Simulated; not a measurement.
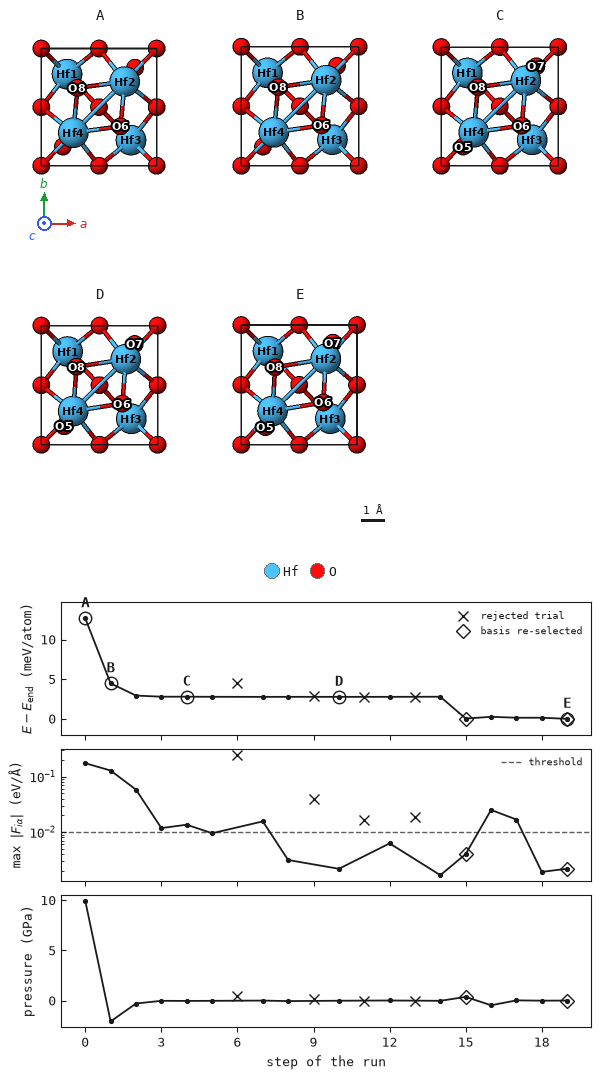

Frames of a relaxation of a crystal of HfO2 (set up in P2_12_12), marked on the history of the run. Style: ball-and-stick. Shown: the cell of the calculation, along the c axis.

The run lets cell and atoms move.

Level of theory: Kohn-Sham DFT of a periodic cell, PBE, built-in PAW.

Input
```yaml
crystal:
  lattice:
    - [5.0803194, 0.0, 0.0]
    - [0.0, 5.16486745, 0.0]
    - [0.0, 0.0, 4.89088365]
  atoms:
    - { symbol: Hf, position: [0.22259082, 0.78179958, 0.27206794] }
    - { symbol: Hf, position: [0.72259082, 0.71820042, 0.72793206] }
    - { symbol: Hf, position: [0.77740918, 0.21820042, 0.27206794] }
    - { symbol: Hf, position: [0.27740918, 0.28179958, 0.72793206] }
    - { symbol: O, position: [0.18681532, 0.16364878, 0.10453462] }
    - { symbol: O, position: [0.68681532, 0.33635122, 0.89546538] }
    - { symbol: O, position: [0.81318468, 0.83635122, 0.10453462] }
    - { symbol: O, position: [0.31318468, 0.66364878, 0.89546538] }
    - { symbol: O, position: [0.0, 0.5, 0.48905445] }
    - { symbol: O, position: [0.5, 0.0, 0.51094555] }
    - { symbol: O, position: [0.0, 0.0, 0.57562499] }
    - { symbol: O, position: [0.5, 0.5, 0.42437501] }
hamiltonian:
  xc: pbe
  pseudopotentials: { kind: paw }
kpoints:
  mp_grid: { grid: [5, 5, 6] }
scf:
  occupations: { method: fermi_dirac, width: 0.05 }
output:
  forces: true
  stress: true
  eigenvalues: true
relax:
  f_tol: 0.01
  max_steps: 40
  cell: { stress_tol: 0.05 }
```

Launched with:
```bash
dft run input.yaml --threads 4 --pin off --max-ram 11264MiB --backend cpu --events-out ev --progress --plain --runs-dir out
```

Describe the path.

The largest moves relative to the cell, 0.14 Å, are those of O atoms. Largest moves by element: O 0.14 Å, Hf 0.04 Å. Cell: a 5.080 → 5.096 Å (+0.3 %), b 5.165 → 5.274 Å (+2.1 %), c 4.891 → 4.978 Å (+1.8 %). Volume +4.3 %. Near-neighbour distances that change, for instance: Hf–O 2.253 → 2.423 Å, Hf–Hf 3.193 → 3.286 Å, Hf–Hf 3.423 → 3.485 Å, Hf–O 2.150 → 2.195 Å. Bond angles that change, for instance: Hf–O–Hf 120.7° → 114.4°, Hf–O–Hf 128.0° → 133.6°, Hf–O–Hf 114.2° → 109.3°. The space group stays P2_12_12 (No. 18). Over 13 accepted moves (19 points after the start) the energy falls by 12.7 meV per atom. The largest force component goes from 0.17 to 0.0022 eV/Å. Pressure: 9.95 GPa at the start and 0.01 GPa at the end. The line search rejected the trial steps at points 6, 9, 11, 13 of the run, counted from 0. The SCF was repeated twice at an unchanged geometry on a basis and grid sized afresh for the cell, which shifted the energy by 2.8 meV per atom at most. Energy changes below include the shifts from bases selected anew. From step 0 to 1: O atoms move most (0.02 Å), volume +4.8 %, energy −8.2 meV per atom. From step 1 to 4: O atoms move most (0.02 Å), volume −1.0 %, energy −1.7 meV per atom. From step 4 to 10: O atoms move most (0.06 Å), volume +0.1 %, energy 0.0 meV per atom. From step 10 to 19: O atoms move most (0.07 Å), volume +0.3 %, energy −2.8 meV per atom.

Timing: the PBE cell relaxation behind this (12 atoms in its input) took 10 min on 4 threads of Intel Xeon at 2.5 GHz (Skylake/Cascade Lake), with a peak memory of 0.8 GiB. The host was shared, so the time is rough. The program was a development build.
